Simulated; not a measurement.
# CeSiI: what the fields show

```cif
data_structure
_symmetry_space_group_name_H-M 'P 1'
_symmetry_Int_Tables_number 1
_cell_length_a 4.1977
_cell_length_b 4.1977
_cell_length_c 12.1684
_cell_angle_alpha 90.000
_cell_angle_beta 90.000
_cell_angle_gamma 120.000
_cell_volume 185.69
loop_
_atom_site_label
_atom_site_type_symbol
_atom_site_fract_x
_atom_site_fract_y
_atom_site_fract_z
_atom_site_occupancy
Ce1 Ce 0.00000 0.00000 0.16476 1
Ce2 Ce 0.00000 0.00000 0.83524 1
I1 I 0.66667 0.33333 0.65760 1
I2 I 0.33333 0.66667 0.34240 1
Si1 Si 0.66667 0.33333 0.00509 1
Si2 Si 0.33333 0.66667 0.99491 1
```

Space group P-3m1; a structure from a database of computed crystals, not necessarily the ambient phase; computed pressure about −4 GPa in this cell; the SCF solution may not be the lowest one; no Hubbard U on the f states and no spin–orbit coupling; spin-polarised.

Level of theory: Kohn-Sham DFT of a periodic cell, PBEsol, built-in PAW.

Core electrons are frozen (PAW), and the valence fields are smoothed inside the atomic spheres.

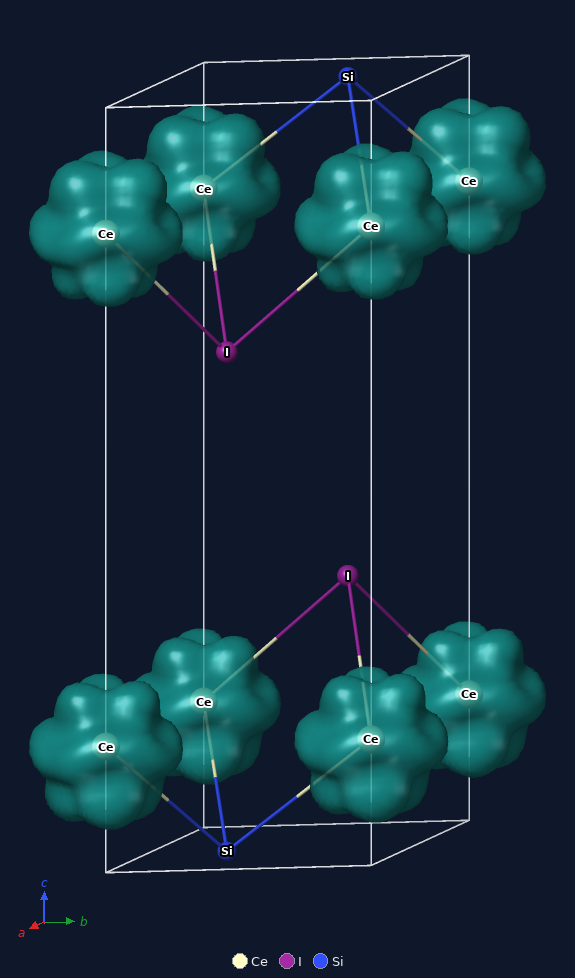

Figure 1. Isosurfaces of the magnetisation density (up minus down) at +0.015 (teal) and −0.015 e/Å³ (pink), seen slightly off an axis. Sticks mark near contacts.

Question: Which atoms carry the moments, and with what signs?

Answer: The spin density sits on Ce: +0.8 μB (×2) in one cell of 6 atoms: parallel moments (a ferromagnetic arrangement) in this solution. The cell of the calculation (6 atoms) carries 1.7 μB of net spin moment. Only one sign reaches the isovalue.

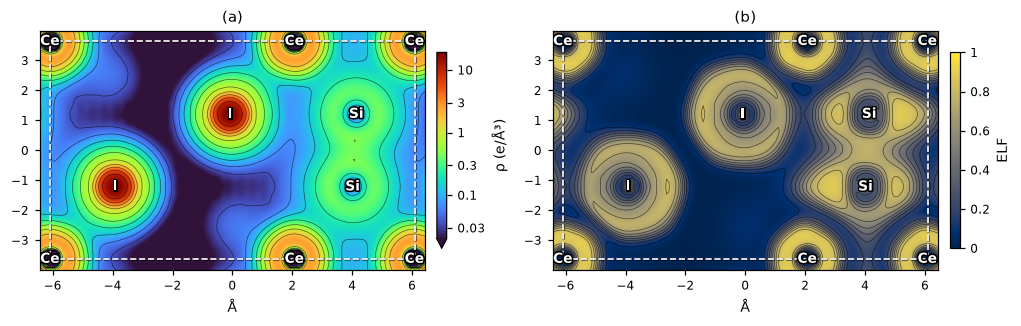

Figure 2. (a) valence pseudo-density; (b) ELF on the (110) plane of the conventional cell.

Question: Interpret the plot.

Answer:
- Atoms in the plane: Ce, I and Si.
- Si–Si (2.43 Å): the density is about 0.43 e/Å³ at the midpoint; the ELF peaks at about 0.75 between the atoms.
- Ce–Si (3.11 Å): the density is about 0.19 e/Å³ at the midpoint; the ELF peaks at about 0.70 in the valence shell of Si, 0.9 Å from its nucleus, and drops to about 0.15 between the two atoms.
- Ce–I (3.25 Å): the density is about 0.2 e/Å³ at the midpoint; the ELF peaks at about 0.75 in the valence shell of I, 1.3 Å from its nucleus, and drops to about 0.15 between the two atoms (no localised pair shows between them).
- Ce–Si (3.19 Å): ρ is about 0.18 e/Å³ halfway; the ELF peaks at about 0.70 in the valence shell of Si, 1.0 Å from its nucleus, and drops to about 0.15 between the two atoms.
- Between the atoms the lowest density in this plane is 0.003 e/Å³.
- The features right at Ce lie inside the PAW spheres, where the map follows smoothed inner orbitals and isn't to be read closely.

Run time: a run of the PBEsol single point behind this (6 atoms in its input) took 33 s of wall time on one thread of Intel Xeon at 2.3 GHz, with a peak memory of 0.72 GiB. Launch command: `dft run input.yaml --threads 1 --pin off --max-ram 3584MiB --backend cpu --events-out ev --progress --plain --runs-dir out`. The host was shared, so the time is rough. The program was a development build.
